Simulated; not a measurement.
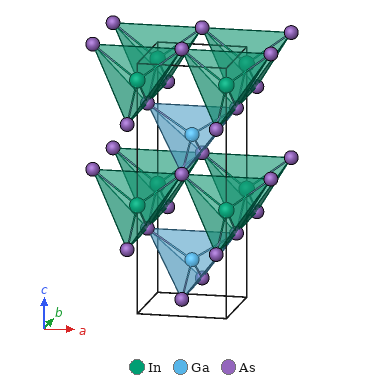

System: InGaAs₂, space group P-4m2 (No. 115). The picture shows the cell.

Structure:
```xyz
8
Lattice="-4.2250 0.0000 0.0000 0.0000 -4.2250 0.0000 0.0000 0.0000 11.9243" Properties=species:S:1:pos:R:3 pbc="T T T"
In    0.0000    0.0000   11.1242
In    0.0000    0.0000    5.1620
Ga   -2.1125   -2.1125    8.1431
Ga   -2.1125   -2.1125    2.1810
As   -2.1125    0.0000    0.8006
As   -2.1125    0.0000    6.7627
As    0.0000   -2.1125    9.5235
As    0.0000   -2.1125    3.5613
```

Method: rigid slide of a crystal across a plane by tilting cell vector c, one fault a cell, unrelaxed, by plane-wave density functional theory with PAW datasets, free energies less that of the undisturbed cell; scalar-relativistic. Level: PBEsol, no spin polarisation.

wave cutoff 420 eV; k mesh 11×11×4; occupations Gaussian; smearing width 0.15 eV; k shift (0, 0, 0) (mesh steps); start as given; height of the cut 0 (fraction of cell vector c); slip vector (1, -1) (multiples of cell vectors a and b).

The points at slip 0.6667 and 0.8333 follow from computed ones by symmetry.

What does the calculation give for the fault energy and shear traction against slip? The slip takes the values 0.0000, 0.0833, 0.1667, 0.3333, 0.5000, 0.6667, 0.8333.

The highest fault energy among the points, a lower bound to the barrier to rigid slip along this vector, is 2150 mJ/m² at slip 0.333; a local minimum of 2100 mJ/m² at slip 0.5 lies on this line, which needn't make it a metastable fault. The shear traction goes from 0.00 GPa at slip 0.0000 to −17.82 GPa at 0.8333, not monotonically, with a high of 17.82 GPa at 0.1667.

```tsv
slip (fraction of the slip vector)	fault energy (mJ/m²)	shear traction (GPa)
0.0000	0.0	0.00
0.0833	377.6	14.25
0.1667	1237.9	17.82
0.3333	2146.1	0.65
0.5000	2098.3	-0.01
0.6667	2146.1	-0.65
0.8333	1237.9	-17.82
```

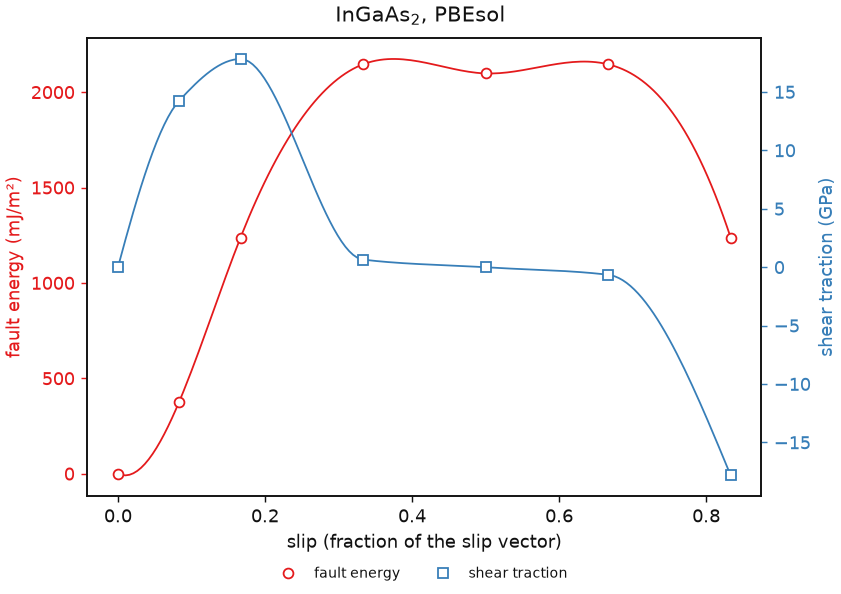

Keep in mind: reference crystal is not relaxed.

Cost: 5 of the runs behind this (PBEsol single point; inputs of 8 atoms) took 48 s to 3.1 min of wall time each (median 2.9 min), on 2 threads of Arm Neoverse V1. Launch command: `dft run input.yaml --threads 2 --pin off --max-ram 5120MiB --backend cpu --events-out ev --progress --plain --runs-dir out`. The hosts were shared with other jobs. The program was a development build.
